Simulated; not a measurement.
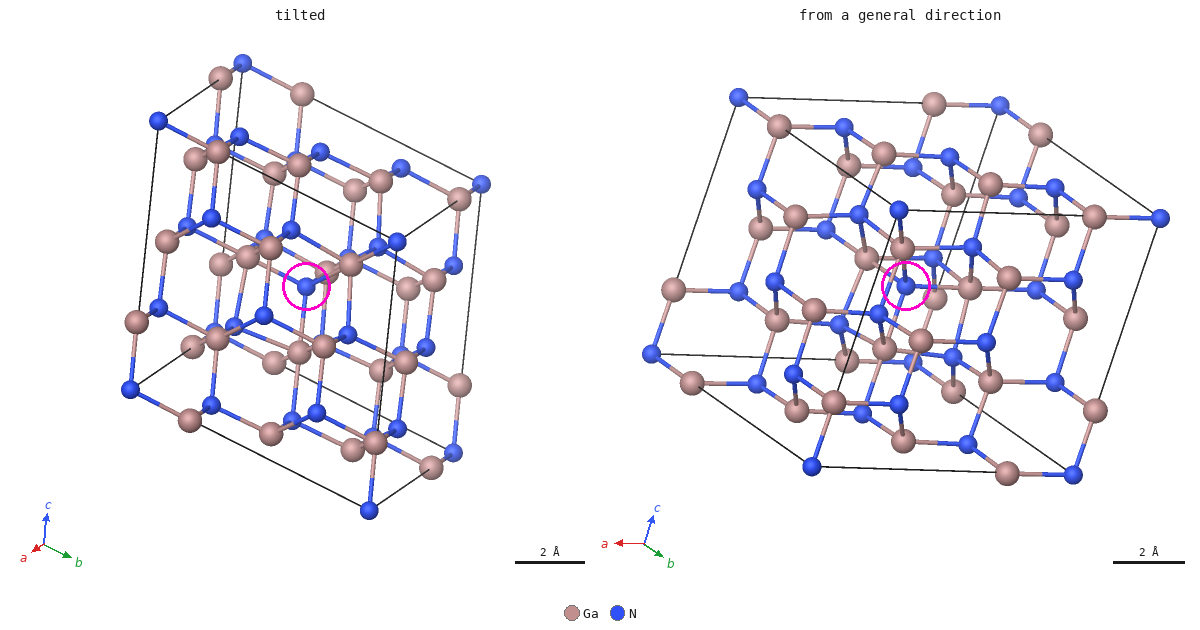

Ball-and-stick drawing of the structure, looking slightly off an axis and from a general direction. The wireframe shows the supercell. The host is GaN, in a cell of 32 sites, and the cell carries a charge of -1. A ring marks the defect's site.

Q: What imperfection does the supercell contain?

A: An interstitial nitrogen atom. It is bonded to four Ga in a tetrahedral arrangement at about 1.9 Å.

The atoms were relaxed in the host's cell with DFT PBE, scalar-relativistic, plane waves, PAW.

The PBE relaxation behind this (33 atoms in its input) needed 30 s of wall time on 4 threads (processor not recorded). The program was a development build.
